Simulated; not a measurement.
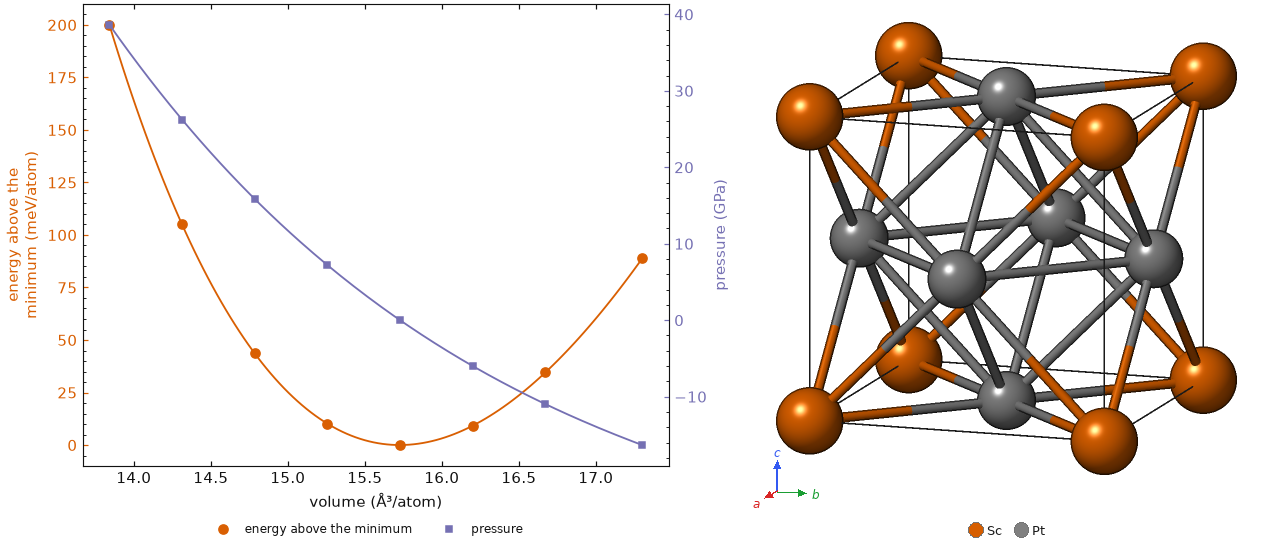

**Figure.** Energy above the minimum and pressure against volume for ScPt₃, space group Pm-3m (No. 221). The conventional cell is drawn beside the plot.

A third-order Birch–Murnaghan fit gives V0 = 15.73 Å³/atom, B0 = 219 GPa and B′ = 5.1. The energy above the minimum is 200.1 meV/atom at volume 13.841 Å³/atom and 88.8 meV/atom at 17.301 Å³/atom; the lowest computed point is at volume 15.728 Å³/atom (0.0 meV/atom). The pressure falls from 38.65 GPa at volume 13.841 Å³/atom to −16.33 GPa at 17.301 Å³/atom, and changes sign near 15.73 Å³/atom. The solid is metallic at every point.

Method: third-order Birch-Murnaghan fit to density functional energies at scaled volumes of the given relaxed cell, shape and atoms relaxed at each volume (as far as symmetry leaves them free); energies count from the fitted minimum; plane waves with PAW datasets, Γ-centred k mesh. Level: r2SCAN, no spin polarisation.

wave cutoff 500 eV; k mesh 10×10×10; occupations Gaussian; smearing width 0.1 eV.

Cell as given: a = 3.977 Å, b = 3.977 Å, c = 3.977 Å, α = 90.00°, β = 90.00°, γ = 90.00°; 4 atoms.

Wall time of the runs with 4 atoms in the input, where recorded: r2SCAN single point (7 runs), 16 to 21 s each; r2SCAN cell relaxation, 92 s. They ran on one thread of Arm Neoverse V1 or Intel Xeon Platinum 8259CL (Skylake/Cascade Lake). This isn't a like-for-like benchmark. The hosts were shared, so the times are rough. The program was a development build.
